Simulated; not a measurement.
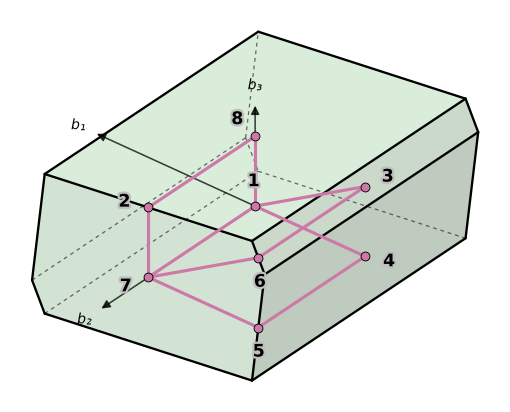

Crystal: ZrS3, coordinates from a relaxation at fixed volume with DFT PBE+D3(BJ), scalar-relativistic, plane waves, PAW. The first Brillouin zone of a primitive monoclinic lattice (mP; extended symbol mP1) is drawn with its special points numbered. The drawing is computed from the coordinates (standard cell, symmetry found to 0.002 Å).

a = 4.946 Å, b = 3.546 Å, c = 8.476 Å, α = 90.00°, β = 97.06°, γ = 90.00°.

Labels and path follow the convention of Hinuma et al. (2017), as computed by seekpath; the arrows show the directions of the reciprocal primitive vectors b₁, b₂, b₃, in which coordinates are given.

Give the label and coordinates of each numbered point.

```csv
no.,label,coordinates
1,Γ,"(0, 0, 0)"
2,D,"(0, 1/2, 1/2)"
3,A,"(−1/2, 0, 1/2)"
4,Y₂,"(−1/2, 0, 0)"
5,C₂,"(−1/2, 1/2, 0)"
6,E,"(−1/2, 1/2, 1/2)"
7,Z,"(0, 1/2, 0)"
8,B,"(0, 0, 1/2)"
```

The PBE+D3(BJ) fixed-volume relaxation behind this (8 atoms in its input) took 59 s of wall time on 2 threads of Arm Neoverse V2, with a peak memory of 0.61 GiB. The host was shared with other jobs. The program was a development build.
